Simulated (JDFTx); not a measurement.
**Geometry relaxation, with input and output: SnAs (part 2 of 2)**

The same run, continued: SnAs (Fm-3m, 2 atoms in the cell); Kohn-Sham DFT of a periodic cell, r2SCAN, SG15-PBE-1.2, no spin polarisation (JDFTx 1.7.0 (patched build)); cutoff 1088.45 eV, 3×3×3 k-mesh, fermi-dirac of 0.05 eV. The structure derives from an entry of the Crystallography Open Database. The settings are looser than a standard set-up, so the numbers are not reference values.

Geometry of the input (Å; fractional positions):
```
0.0000  2.8405  2.8405
2.8405  0.0000  2.8405
2.8405  2.8405  0.0000
Sn 0.0000  0.0000  0.0000
As 0.5000  0.5000  0.5000
```

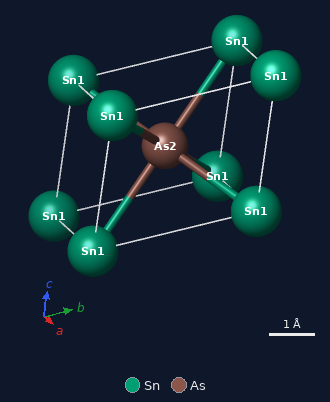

The geometry at step 3 of the log (ball-and-stick view of the cell of the calculation, seen slightly off an axis; atoms are numbered from 1 in the order of the input).

**Output, continued**
```
# Energy components:
   Eewald =      -54.1229986375331933
       EH =       13.2053464430819538
     Eloc =      -36.9001635919971207
      Enl =      -13.2578376747489592
      Exc =       -8.6101091056377879
       KE =       33.3898711071207472
-------------------------------------
     Etot =      -66.2958914597143689
       TS =        0.0014168334980104
-------------------------------------
        F =      -66.2973082932123816

LatticeMinimize: Iter:   1  F: -66.297308293212382  |grad|_K:  1.034e-02  alpha:  3.000e+00  linmin: -1.000e+00

-------- Electronic minimization -----------
Will mix electronic and kinetic density at each iteration.
	FillingsUpdate:  mu: +0.365455998  nElectrons: 19.000000
	FillingsUpdate:  mu: +0.339978394  nElectrons: 19.000000
SCF: Cycle:  0   F: -66.293834073118276   dF: -2.012e-02   |Residual|: 4.535e-01   |deigs|: 1.637e-03
	FillingsUpdate:  mu: +0.340301624  nElectrons: 19.000000
SCF: Cycle:  1   F: -66.296932027188888   dF: -3.098e-03   |Residual|: 2.362e-01   |deigs|: 1.575e-02
	FillingsUpdate:  mu: +0.341716081  nElectrons: 19.000000
SCF: Cycle:  2   F: -66.298178092339896   dF: -1.246e-03   |Residual|: 4.801e-02   |deigs|: 1.553e-02
	FillingsUpdate:  mu: +0.342260830  nElectrons: 19.000000
SCF: Cycle:  3   F: -66.298214383129292   dF: -3.629e-05   |Residual|: 4.544e-02   |deigs|: 5.625e-03
	FillingsUpdate:  mu: +0.342538054  nElectrons: 19.000000
SCF: Cycle:  4   F: -66.298259710010413   dF: -4.533e-05   |Residual|: 2.692e-03   |deigs|: 2.609e-03
	FillingsUpdate:  mu: +0.342316472  nElectrons: 19.000000
SCF: Cycle:  5   F: -66.298261588382942   dF: -1.878e-06   |Residual|: 1.166e-03   |deigs|: 1.813e-04
	FillingsUpdate:  mu: +0.342372211  nElectrons: 19.000000
SCF: Cycle:  6   F: -66.298261771223480   dF: -1.828e-07   |Residual|: 3.996e-04   |deigs|: 3.955e-05
	FillingsUpdate:  mu: +0.342375858  nElectrons: 19.000000
SCF: Cycle:  7   F: -66.298261796606596   dF: -2.538e-08   |Residual|: 4.127e-04   |deigs|: 2.674e-05
	FillingsUpdate:  mu: +0.342373308  nElectrons: 19.000000
SCF: Cycle:  8   F: -66.298261800406578   dF: -3.800e-09   |Residual|: 5.531e-05   |deigs|: 2.239e-05
	FillingsUpdate:  mu: +0.342375546  nElectrons: 19.000000
SCF: Cycle:  9   F: -66.298261800810465   dF: -4.039e-10   |Residual|: 1.907e-05   |deigs|: 6.868e-06
	FillingsUpdate:  mu: +0.342375448  nElectrons: 19.000000
SCF: Cycle: 10   F: -66.298261800855116   dF: -4.465e-11   |Residual|: 4.365e-06   |deigs|: 1.460e-06
SCF: Converged (|Delta E|<1.000000e-09 for 2 iters).

Setting wave functions to eigenvectors of Hamiltonian
# Lattice vectors:
R =
[            0      5.46422      5.46422  ]
[      5.46422            0      5.46422  ]
[      5.46422      5.46422            0  ]
unit cell volume = 326.297

# Strain tensor in Cartesian coordinates:
[    0.0179682            0            0  ]
[            0    0.0179682            0  ]
[            0            0    0.0179682  ]

# Stress tensor in Cartesian coordinates [Eh/a0^3]:
[ -1.18359e-05            0            0  ]
[            0 -1.18359e-05            0  ]
[            0            0 -1.18359e-05  ]

# Ionic positions in lattice coordinates:
ion Sn   0.000000000000000  -0.000000000000000   0.000000000000000 1
ion As   0.500000000000000   0.500000000000000   0.500000000000000 1

# Forces in Cartesian coordinates:
force Sn   0.000000000000000   0.000000000000000  -0.000000000000000 1
force As   0.000000000000000  -0.000000000000000   0.000000000000000 1

# Energy components:
   Eewald =      -53.3387175139192564
       EH =       13.5645283094769766
     Eloc =      -38.0107055425484290
      Enl =      -13.2710970295918802
      Exc =       -8.5829718831203117
       KE =       33.3421120385637479
-------------------------------------
     Etot =      -66.2968516211391545
       TS =        0.0014101797159541
-------------------------------------
        F =      -66.2982618008551157

LatticeMinimize: Iter:   2  F: -66.298261800855116  |grad|_K:  9.891e-04  alpha:  1.000e+00  linmin: -1.000e+00

-------- Electronic minimization -----------
Will mix electronic and kinetic density at each iteration.
	FillingsUpdate:  mu: +0.342375448  nElectrons: 19.000000
	FillingsUpdate:  mu: +0.339832469  nElectrons: 19.000000
SCF: Cycle:  0   F: -66.298224457887315   dF: -2.116e-04   |Residual|: 4.741e-02   |deigs|: 1.750e-05
	FillingsUpdate:  mu: +0.339871488  nElectrons: 19.000000
SCF: Cycle:  1   F: -66.298255549044043   dF: -3.109e-05   |Residual|: 2.511e-02   |deigs|: 1.602e-03
	FillingsUpdate:  mu: +0.340008579  nElectrons: 19.000000
SCF: Cycle:  2   F: -66.298269957037832   dF: -1.441e-05   |Residual|: 5.904e-03   |deigs|: 1.636e-03
	FillingsUpdate:  mu: +0.340067345  nElectrons: 19.000000
SCF: Cycle:  3   F: -66.298270497993840   dF: -5.410e-07   |Residual|: 5.618e-03   |deigs|: 7.314e-04
	FillingsUpdate:  mu: +0.340101520  nElectrons: 19.000000
SCF: Cycle:  4   F: -66.298271239593745   dF: -7.416e-07   |Residual|: 5.491e-04   |deigs|: 3.576e-04
	FillingsUpdate:  mu: +0.340084342  nElectrons: 19.000000
SCF: Cycle:  5   F: -66.298271276546345   dF: -3.695e-08   |Residual|: 1.599e-04   |deigs|: 1.262e-05
	FillingsUpdate:  mu: +0.340079824  nElectrons: 19.000000
SCF: Cycle:  6   F: -66.298271284696298   dF: -8.150e-09   |Residual|: 2.676e-05   |deigs|: 2.352e-05
	FillingsUpdate:  mu: +0.340082270  nElectrons: 19.000000
SCF: Cycle:  7   F: -66.298271285565335   dF: -8.690e-10   |Residual|: 7.573e-05   |deigs|: 2.280e-06
	FillingsUpdate:  mu: +0.340082536  nElectrons: 19.000000
SCF: Cycle:  8   F: -66.298271285749536   dF: -1.842e-10   |Residual|: 3.634e-05   |deigs|: 2.700e-06
SCF: Converged (|Delta E|<1.000000e-09 for 2 iters).

Setting wave functions to eigenvectors of Hamiltonian
# Lattice vectors:
R =
[            0      5.47235      5.47235  ]
[      5.47235            0      5.47235  ]
[      5.47235      5.47235            0  ]
unit cell volume = 327.756

# Strain tensor in Cartesian coordinates:
[    0.0194827            0            0  ]
[            0    0.0194827            0  ]
[            0            0    0.0194827  ]

# Stress tensor in Cartesian coordinates [Eh/a0^3]:
[ -1.23488e-06            0            0  ]
[            0 -1.23488e-06            0  ]
[            0            0 -1.23488e-06  ]

# Ionic positions in lattice coordinates:
ion Sn   0.000000000000000  -0.000000000000000   0.000000000000000 1
ion As   0.500000000000000   0.500000000000000   0.500000000000000 1

# Forces in Cartesian coordinates:
force Sn  -0.000000000000000  -0.000000000000000   0.000000000000000 1
force As  -0.000000000000000   0.000000000000000   0.000000000000000 1

# Energy components:
   Eewald =      -53.2594819497857443
       EH =       13.6011944036262964
     Eloc =      -38.1233878225260696
      Enl =      -13.2723310416929881
      Exc =       -8.5802782995561468
       KE =       33.3374232033052351
-------------------------------------
     Etot =      -66.2968615066294120
       TS =        0.0014097791201260
-------------------------------------
        F =      -66.2982712857495358

LatticeMinimize: Iter:   3  F: -66.298271285749536  |grad|_K:  1.037e-04  alpha:  1.000e+00  linmin: -1.000e+00

-------- Electronic minimization -----------
Will mix electronic and kinetic density at each iteration.
	FillingsUpdate:  mu: +0.340082536  nElectrons: 19.000000
	FillingsUpdate:  mu: +0.339804880  nElectrons: 19.000000
SCF: Cycle:  0   F: -66.298270648253421   dF: -2.376e-06   |Residual|: 4.987e-03   |deigs|: 9.869e-07
	FillingsUpdate:  mu: +0.339809956  nElectrons: 19.000000
SCF: Cycle:  1   F: -66.298271221918924   dF: -5.737e-07   |Residual|: 2.736e-03   |deigs|: 1.736e-04
	FillingsUpdate:  mu: +0.339824086  nElectrons: 19.000000
[... 3 further cycles ...]
SCF: Cycle:  5   F: -66.298271383511093   dF: -3.431e-10   |Residual|: 3.298e-05   |deigs|: 7.885e-06
	FillingsUpdate:  mu: +0.339832188  nElectrons: 19.000000
SCF: Cycle:  6   F: -66.298271383602767   dF: -9.167e-11   |Residual|: 8.512e-06   |deigs|: 2.934e-06
SCF: Converged (|Delta E|<1.000000e-09 for 2 iters).

Setting wave functions to eigenvectors of Hamiltonian
# Lattice vectors:
R =
[            0      5.47324      5.47324  ]
[      5.47324            0      5.47324  ]
[      5.47324      5.47324            0  ]
unit cell volume = 327.916

# Strain tensor in Cartesian coordinates:
[    0.0196486            0            0  ]
[            0    0.0196486            0  ]
[            0            0    0.0196486  ]

# Stress tensor in Cartesian coordinates [Eh/a0^3]:
[ -7.54019e-08            0            0  ]
[            0 -7.54019e-08            0  ]
[            0            0 -7.54019e-08  ]

# Ionic positions in lattice coordinates:
ion Sn  -0.000000000000000  -0.000000000000000   0.000000000000000 1
ion As   0.500000000000000   0.500000000000000   0.500000000000000 1

# Forces in Cartesian coordinates:
force Sn   0.000000000000000   0.000000000000000   0.000000000000000 1
force As   0.000000000000000  -0.000000000000000  -0.000000000000000 1

# Energy components:
   Eewald =      -53.2508146793559405
       EH =       13.6052160487945830
     Eloc =      -38.1357303494837581
      Enl =      -13.2724632409090884
      Exc =       -8.5799855271875654
       KE =       33.3369161021821654
-------------------------------------
     Etot =      -66.2968616459596092
       TS =        0.0014097376431571
-------------------------------------
        F =      -66.2982713836027671

LatticeMinimize: Iter:   4  F: -66.298271383602767  |grad|_K:  6.332e-06  alpha:  1.000e+00  linmin: -1.000e+00

-------- Electronic minimization -----------
Will mix electronic and kinetic density at each iteration.
	FillingsUpdate:  mu: +0.339832188  nElectrons: 19.000000
	FillingsUpdate:  mu: +0.339815859  nElectrons: 19.000000
SCF: Cycle:  0   F: -66.298271380979088   dF: -8.773e-09   |Residual|: 2.975e-04   |deigs|: 7.872e-07
	FillingsUpdate:  mu: +0.339815299  nElectrons: 19.000000
SCF: Cycle:  1   F: -66.298271382706844   dF: -1.728e-09   |Residual|: 1.712e-04   |deigs|: 8.746e-06
	FillingsUpdate:  mu: +0.339816878  nElectrons: 19.000000
SCF: Cycle:  2   F: -66.298271383508677   dF: -8.018e-10   |Residual|: 4.076e-05   |deigs|: 1.387e-05
	FillingsUpdate:  mu: +0.339816967  nElectrons: 19.000000
SCF: Cycle:  3   F: -66.298271383607485   dF: -9.881e-11   |Residual|: 1.144e-05   |deigs|: 3.424e-06
SCF: Converged (|Delta E|<1.000000e-09 for 2 iters).

Setting wave functions to eigenvectors of Hamiltonian
# Lattice vectors:
R =
[            0      5.47329      5.47329  ]
[      5.47329            0      5.47329  ]
[      5.47329      5.47329            0  ]
unit cell volume = 327.925

# Strain tensor in Cartesian coordinates:
[    0.0196585            0            0  ]
[            0    0.0196585            0  ]
[            0            0    0.0196585  ]

# Stress tensor in Cartesian coordinates [Eh/a0^3]:
[  4.81432e-08            0            0  ]
[            0  4.81432e-08            0  ]
[            0            0  4.81432e-08  ]

# Ionic positions in lattice coordinates:
ion Sn   0.000000000000000  -0.000000000000000   0.000000000000000 1
ion As   0.500000000000000   0.500000000000000   0.500000000000000 1

# Forces in Cartesian coordinates:
force Sn  -0.000000000000000   0.000000000000000  -0.000000000000000 1
force As   0.000000000000000   0.000000000000000  -0.000000000000000 1

# Energy components:
   Eewald =      -53.2502979856765606
       EH =       13.6054663505995812
     Eloc =      -38.1364807672156090
      Enl =      -13.2724688355273805
      Exc =       -8.5799696035341491
       KE =       33.3368891924571855
-------------------------------------
     Etot =      -66.2968616488969360
       TS =        0.0014097347105507
-------------------------------------
        F =      -66.2982713836074851

LatticeMinimize: Iter:   5  F: -66.298271383607485  |grad|_K:  4.043e-06  alpha:  1.000e+00  linmin:  1.000e+00
LatticeMinimize: Converged (|Delta F|<1.000000e-06 for 2 iters).

Dumping 'run.eigStats' ...
	eMin: -0.415383 at state 2 ( [ +0.000000 +0.333333 +0.333333 ] spin 0 )
	HOMO: +0.338625 at state 1 ( [ +0.000000 +0.000000 +0.333333 ] spin 0 )
	mu  : +0.339817
	LUMO: +0.401512 at state 1 ( [ +0.000000 +0.000000 +0.333333 ] spin 0 )
	eMax: +0.776847 at state 2 ( [ +0.000000 +0.333333 +0.333333 ] spin 0 )
	HOMO-LUMO gap: +0.062887
	Optical gap  : +0.062887 at state 1 ( [ +0.000000 +0.000000 +0.333333 ] spin 0 )
Done!
```

**Trajectory as extended XYZ (Å, eV, eV/Å), 6 frames, from step=0 to step=5**
```
2
Lattice="0.0000 2.8405 2.8405 2.8405 0.0000 2.8405 2.8405 2.8405 0.0000" Properties=species:S:1:pos:R:3:forces:R:3 step=0 energy=-1804.02994
Sn    0.0000    0.0000    0.0000    0.0000   0.0000   0.0000
As    2.8405    2.8405    2.8405    0.0000   0.0000   0.0000
2
Lattice="0.0000 2.8496 2.8496 2.8496 0.0000 2.8496 2.8496 2.8496 0.0000" Properties=species:S:1:pos:R:3:forces:R:3 step=1 energy=-1804.04166
Sn    0.0000    0.0000    0.0000    0.0000   0.0000   0.0000
As    2.8496    2.8496    2.8496    0.0000   0.0000   0.0000
2
Lattice="0.0000 2.8915 2.8915 2.8915 0.0000 2.8915 2.8915 2.8915 0.0000" Properties=species:S:1:pos:R:3:forces:R:3 step=2 energy=-1804.06761
Sn    0.0000    0.0000    0.0000    0.0000   0.0000   0.0000
As    2.8915    2.8915    2.8915    0.0000   0.0000   0.0000
2
Lattice="0.0000 2.8958 2.8958 2.8958 0.0000 2.8958 2.8958 2.8958 0.0000" Properties=species:S:1:pos:R:3:forces:R:3 step=3 energy=-1804.06787
Sn    0.0000    0.0000    0.0000    0.0000   0.0000   0.0000
As    2.8958    2.8958    2.8958    0.0000   0.0000   0.0000
2
Lattice="0.0000 2.8963 2.8963 2.8963 0.0000 2.8963 2.8963 2.8963 0.0000" Properties=species:S:1:pos:R:3:forces:R:3 step=4 energy=-1804.06787
Sn    0.0000    0.0000    0.0000    0.0000   0.0000   0.0000
As    2.8963    2.8963    2.8963    0.0000   0.0000   0.0000
2
Lattice="0.0000 2.8963 2.8963 2.8963 0.0000 2.8963 2.8963 2.8963 0.0000" Properties=species:S:1:pos:R:3:forces:R:3 step=5 energy=-1804.06787
Sn    0.0000    0.0000    0.0000    0.0000   0.0000   0.0000
As    2.8963    2.8963    2.8963    0.0000   0.0000   0.0000
```

**Summary**

| quantity | value |
| --- | --- |
| outcome | converged |
| space group (tolerance 0.01 Å) | Fm-3m (225) |
| electrons treated | 19 |
| free energy | −1804.0679 eV |
| Fermi energy | 9.247 eV |
| gap on the k-point mesh | none (metallic) |
| pressure | 0.00 GPa |
| final volume | 48.59 Å³ |
| largest force (length of the vector) at the end | under 0.001 eV/Å |
| final cell | a = 4.096 Å, b = 4.096 Å, c = 4.096 Å, α = 60.00°, β = 60.00°, γ = 60.00° |
| hardware | 1 thread of AMD EPYC (Zen 5), 32 GiB of memory available, shared host |

Settings noted for this run: functional set to r2SCAN. The settings depart from the standard set-up of this series, which can bear on the numbers. Points of doubt noted for this run: coarse mesh; metagga forces on grid.
